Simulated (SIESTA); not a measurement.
# InAs: 7 runs along one coordinate

System: InAs (Fm-3m, 2 atoms in the cell).
Method: Kohn-Sham DFT of a periodic cell, PBE, PseudoDojo 0.4 standard, converted to PSML, no spin polarisation (SIESTA 5.4.2).

The 7 runs differ only in the geometry, by an even scaling of the cell at fixed fractional positions. The structure derives from a Materials Project entry.

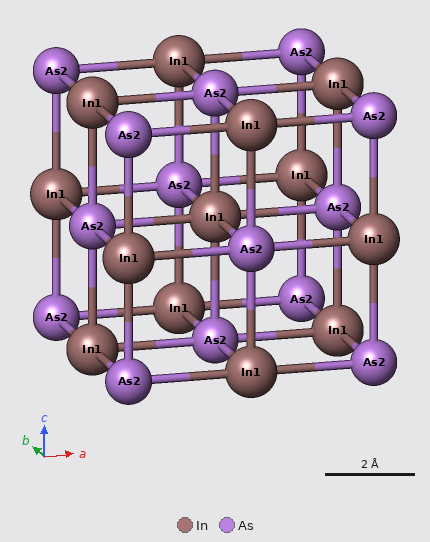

Figure 1. The structure of run 4 (ball-and-stick view of the cell 4 times as large as that of the calculation, set on its symmetry axes, seen slightly off an axis; atoms are numbered from 1 in the order of the input).

## Input of run 4
```
SystemName                      InAs
SystemLabel                     InAs
NumberOfSpecies                 2
NumberOfAtoms                   2
%block ChemicalSpeciesLabel
  1  49 In
  2  33 As
%endblock ChemicalSpeciesLabel
%include structure.fdf

%block kgrid.MonkhorstPack
    8   0   0  0.0
    0   8   0  0.0
    0   0   8  0.0
%endblock kgrid.MonkhorstPack
XC.Functional                   GGA
XC.Authors                      PBE
PAO.BasisSize                   DZP
PAO.EnergyShift                 0.003 Ry
Mesh.Cutoff                     500 Ry
OccupationFunction              FD
ElectronicTemperature           0.05 eV
MaxSCFIterations                120
SCF.MustConverge                false
SCF.Mixer.Method                Pulay
SCF.Mixer.Weight                0.25
SCF.Mixer.History               8
SCF.DM.Tolerance                5.0e-05
SCF.H.Tolerance                 1.0e-03 eV
WriteForces                     true
Charge.Mulliken                 end
Charge.Hirshfeld                end
Charge.Voronoi                  end
SaveRho                         true
SaveElectrostaticPotential      true
%block PAO.Basis
  In 4
  n=5 0 2
    6.996 0.000
  n=5 1 2
    9.500 0.000
  n=4 2 2
    4.106 0.000
  n=5 2 1
    9.500
  As 4
  n=4 0 2
    5.512 0.000
  n=4 1 2
    7.356 0.000
  n=3 2 2
    2.890 0.000
  n=4 2 1
    7.356
%endblock PAO.Basis
```

## File structure.fdf of run 4
```
LatticeConstant                 1.0 Ang
%block LatticeVectors
     0.0000000000     2.8773040000     2.8773040000
     2.8773040000     0.0000000000     2.8773040000
     2.8773040000     2.8773040000     0.0000000000
%endblock LatticeVectors
AtomicCoordinatesFormat         Fractional
%block AtomicCoordinatesAndAtomicSpecies
     0.5000000000     0.5000000000     0.5000000000  1  In
     0.0000000000     0.0000000000     0.0000000000  2  As
%endblock AtomicCoordinatesAndAtomicSpecies
```

Command:
```bash
siesta < InAs.fdf > InAs.out 2>&1
```

Run 6 has the same physical settings and fractional positions; its lattice vectors (Å) are:
```
   0.000000    2.915168    2.915168
   2.915168    0.000000    2.915168
   2.915168    2.915168    0.000000
```

## Results, with one run withheld

```tsv
run	volume per atom (Å³)	free energy per atom, from the lowest run given (meV)	pressure (GPa)
1	22.392	23.20	4.72
2	22.868	11.40	3.24
3	23.344	4.02	1.78
4	23.821	0.49	0.66
5	24.297	0.00	−0.36
6	24.774	?	?
7	25.250	8.79	−2.48
```

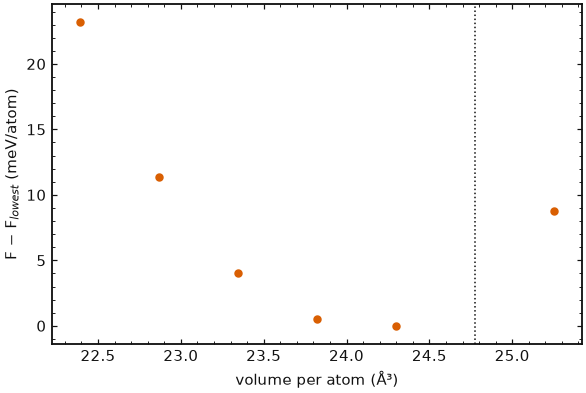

Figure 2. Free energy per atom of the runs given; the dotted line marks run 6.

What should run 6 give?

A cubic polynomial in V^(−2/3) (the Birch–Murnaghan form), fitted to the 6 runs given, misses them by at most 0.15 meV per atom. With x = V^(−2/3) − 0.12143 Å⁻², it reads F = 1.3581 + 2007.4 x + 6.5245e+05 x² − 37819 x³ (meV per atom). At run 6 it gives 3.03 meV per atom, and the run itself gives 2.86. The slope of the fit gives a pressure −dF/dV of −1.47 GPa there, and the run prints −1.50 GPa. The fit has its minimum at 24.089 Å³ per atom, where V d²F/dV² gives 55.5 GPa: the bulk modulus at this level, since symmetry fixes the shape and the positions.

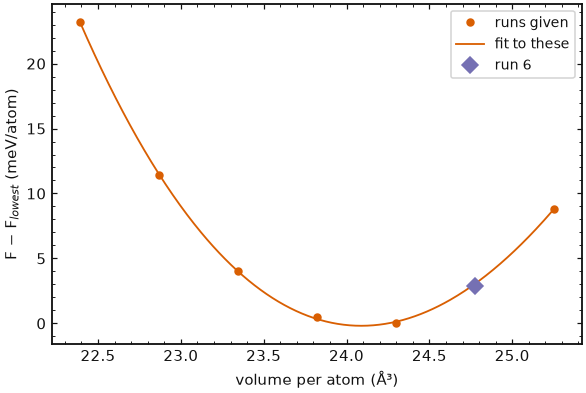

Figure 3. The fit and the withheld run.

## Some lines of the output (run 6)
```
[...]
outcell: Cell volume (Ang**3)        :     49.5474
stepf: Fermi-Dirac step function
siesta: Etot    =     -4693.532905
siesta: FreeEng =     -4693.543211
        iscf     Eharris(eV)        E_KS(eV)     FreeEng(eV)     dDmax    Ef(eV) dHmax(eV)
siesta: E_KS(eV) =            -4693.8884
siesta: E_KS - E_eggbox =     -4693.8884
siesta: Etot    =     -4693.888352
siesta: FreeEng =     -4693.901103
siesta:         Fermi =      -4.851081
siesta: Cell volume =         49.547367 Ang**3
    Orbital volume contribution        =           2.877543 eV
```

Notes: Points of doubt noted for this run: mulliken charges of long orbitals. With a small basis of atomic orbitals these values can differ much from converged plane-wave results.

Cost: 7 timed runs behind this (PBE single point; inputs of 2 atoms) needed 44 to 55 s of wall time each (median 51 s), on one thread of Arm Neoverse V2. The hosts were shared with other jobs, which can slow a run.
